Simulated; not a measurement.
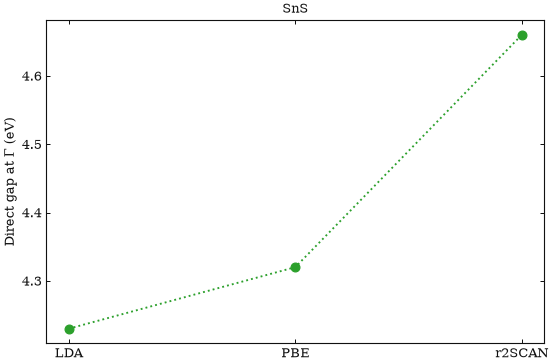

Direct gap at Γ, by several methods on one cell of SnS, space group Cmcm, 4 atoms in the primitive cell; a = 6.10 Å, b = 6.10 Å, c = 4.18 Å, α = 90.00°, β = 90.00°, γ = 140.27°. All runs are with spin-orbit coupling and carry no moments. The smallest gap is indirect or lies off these points.

How do the methods rank at Γ?

From low to high: LDA 4.23, PBE 4.32, r2SCAN 4.66 eV.

| method | program | Γ (eV) |
| --- | --- | --- |
| LDA | unnamed code | 4.23 |
| PBE | unnamed code | 4.32 |
| r2SCAN | unnamed code | 4.66 |

Settings. LDA: built-in PAW, 5×5×5 k mesh, 420 eV cutoff, Fermi-Dirac smearing of 0.05 eV. PBE: built-in PAW, 7×7×7 k mesh, 420 eV cutoff, Fermi-Dirac smearing of 0.05 eV. r2SCAN: built-in PAW, 7×7×7 k mesh, 500 eV cutoff, Fermi-Dirac smearing of 0.05 eV.

These are three of the 4 methods that were run on this cell. The cell was measured hot, at 905 K. LDA, GGA and most meta-GGA functionals understate gaps. Measurements of this composition are mostly on another form, of space group No. 62. LDA and r2SCAN: the PAW data sets were made with another functional. Over all k points computed the smallest gap is 0.53 eV in LDA, 0.62 eV in PBE and 0.77 eV in r2SCAN, and such a mesh can miss a smaller one.

Wall time of the runs with 4 atoms in the input: PBE band structure with spin-orbit coupling, 2.2 min on 2 threads of Arm Neoverse V1; r2SCAN band structure with spin-orbit coupling, 2.6 min on 2 threads of Arm Neoverse V2; LDA band structure with spin-orbit coupling, 3.3 min on 2 threads of AMD EPYC (Zen 3). Each time covers all that its run computed. The hosts were shared, so the times are rough. The program was a development build.
